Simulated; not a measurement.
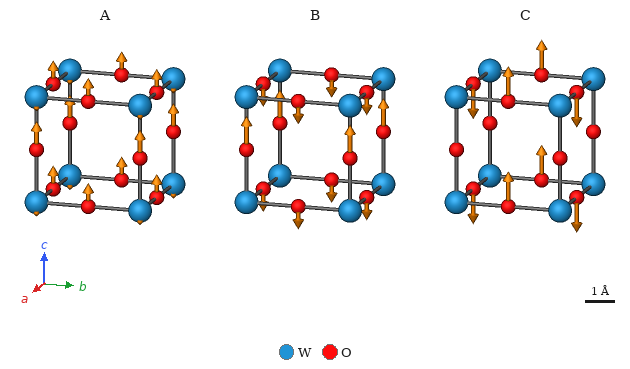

Three optical modes of solid WO3 at the zone centre, in no order (one member of each degenerate set). The orange arrows are the displacements of the atoms (eigenvector over the root of the mass), of arbitrary overall length and sign. A ball-and-stick model of the cell of the calculation, seen slightly off an axis.

Theory: DFT PBE, scalar-relativistic, plane waves, PAW. Settings: plane-wave cutoff 420 eV; k-point mesh 8 × 8 × 8; occupations gaussian; smearing width 0.05 eV; no spin polarisation.

Frequencies are those without the non-analytic (LO–TO) term.

Q: Rank the modes by frequency, softest first.

A: A (298i cm⁻¹), C (234 cm⁻¹), B (553 cm⁻¹). A, T₁u: All motion is along c; it stretches the shortest O–W bonds (1.91 Å); the kinetic energy is shared as O 80 %, W 20 %. C, T₂u: The W atoms stay at rest; all motion is along c; atoms of one kind move against one another, with no net shift of their sublattice; the O–W bond lengths don't change to first order, so for these it is a bending, tilting or sliding motion. B, T₁u: The W atoms hardly move; all motion is along c; it stretches the shortest O–W bonds (1.91 Å).

Cost: the PBE phonon run behind this took 44 s on 2 threads of Arm Neoverse V1, with a peak memory of 0.47 GiB. Launch command: `dft run input.yaml --threads 2 --pin off --max-ram 5120MiB --backend cpu --events-out ev --progress --plain --runs-dir out`. The host was shared, so the time is rough. The program was a development build.
